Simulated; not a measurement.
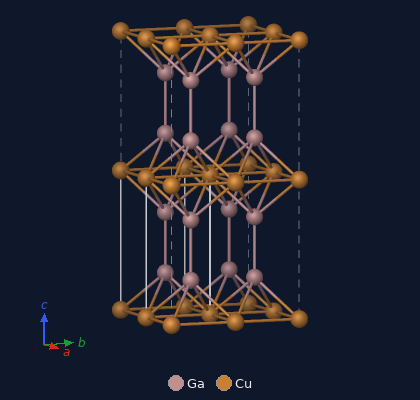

Ga₂Cu, space group P4/mmm (No. 123), a = 2.860 Å, b = 2.860 Å, c = 5.845 Å, α = 90.00°, β = 90.00°, γ = 90.00°. Source: the end point of a relaxation with the program, DFT PBE, scalar-relativistic, plane waves, PAW. Forms under 0.4 % of the area are left out.

Estimate the growth shape by the BFDH rule (face distance proportional to 1/d, absences counted).

The forms computed, by share of the surface:

```tsv
form	faces	d (Å)	share of area (%)
{001}	2	5.845	50.5
{100}	4	2.860	49.5
```

The crystal is plate-like. Widths along a, b and c stand as 1.00 : 1.00 : 0.49.

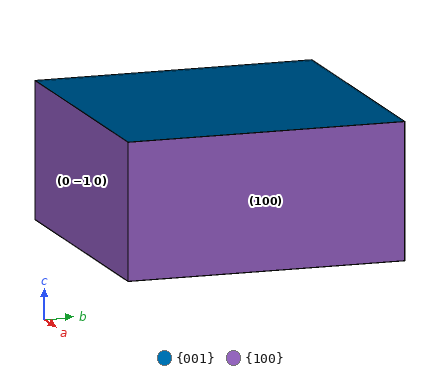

The computed shape, faces indexed. The rule is geometric and ignores bonding and growth conditions.

A run of the PBE cell relaxation behind this (3 atoms in its input) needed 37 s of wall time on one thread of Intel Xeon Platinum 8488C (Sapphire Rapids), with a peak memory of 0.55 GiB. The host was shared, so the time is rough. The program was a development build.
